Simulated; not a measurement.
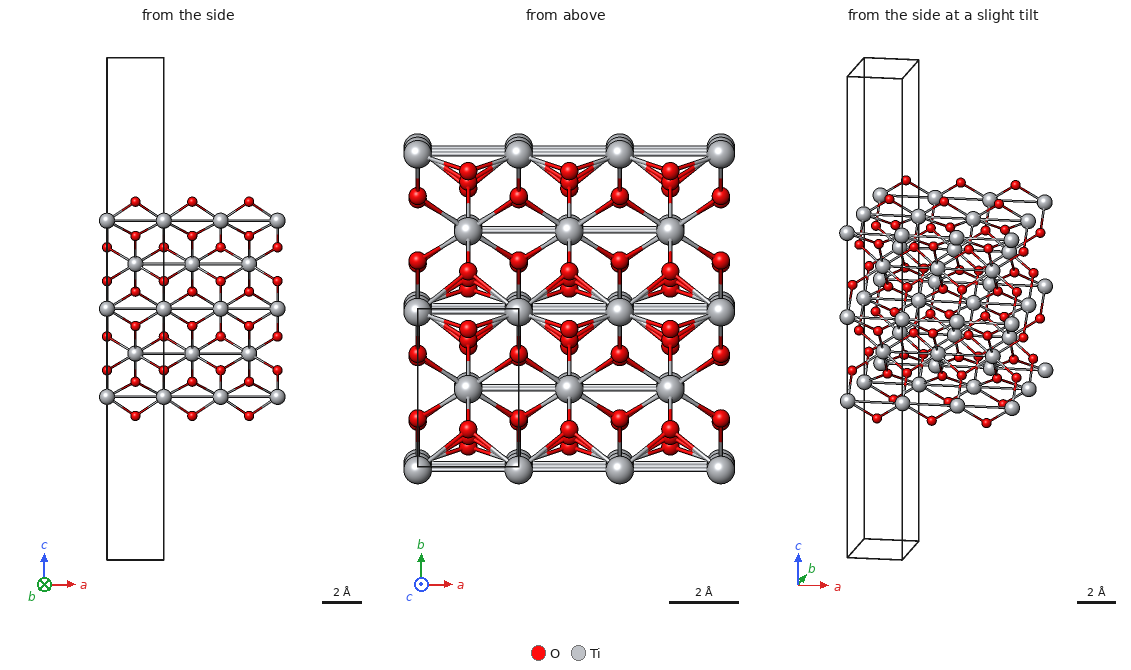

A ball-and-stick picture of a periodic slab, seen from the side, from above and from the side at a slight tilt. The surface normal points up in side views; the box is the simulation cell. 3×2 cells are drawn in the plane, with atoms at the edges repeated.

The cell holds 5 Ti, 10 O. The slab was cut from bulk TiO2 (P4_2/mnm).

Question: Give the termination of both faces.

Answer: The top face ends in O, the bottom face in O. The two faces are alike.

Question: What is its extent along the surface normal?

Answer: About 11 Å from the lowest to the highest atom, with about 15 Å of vacuum to the next image.

Question: Give the Miller indices of the face.

Answer: (1 0 0).

Setup: DFT PBEsol, scalar-relativistic, plane waves, PAW; a 420 eV plane-wave basis, k-grid 9×6×1, Gaussian smearing of 0.05 eV, no spin polarisation.

Question: How do the band edges align with the vacuum level on the upper side?

Answer: The valence edge lies 7.63 eV below it (ionisation potential) and the conduction edge 5.53 eV (electron affinity). These are Kohn-Sham band edges, only estimates of the true removal and addition energies, and on cut faces they can belong to dangling-bond states in place of the bulk bands.

The initial geometry was a structure based on an entry of the Crystallography Open Database, from which, or from its relaxed cell, a slab was cut. The atoms were relaxed in a fixed cell with DFT PBEsol, scalar-relativistic, plane waves, PAW.

The PBEsol relaxation behind this (15 atoms in its input) took 2.6 min of wall time on 2 threads of Intel Xeon 6975P-C (Granite Rapids), with a peak memory of 0.89 GiB. Launch command: `dft run input.yaml --threads 2 --pin off --max-ram 5120MiB --backend cpu --events-out ev --progress --plain --runs-dir out`. The host was shared with other jobs. The program was a development build.
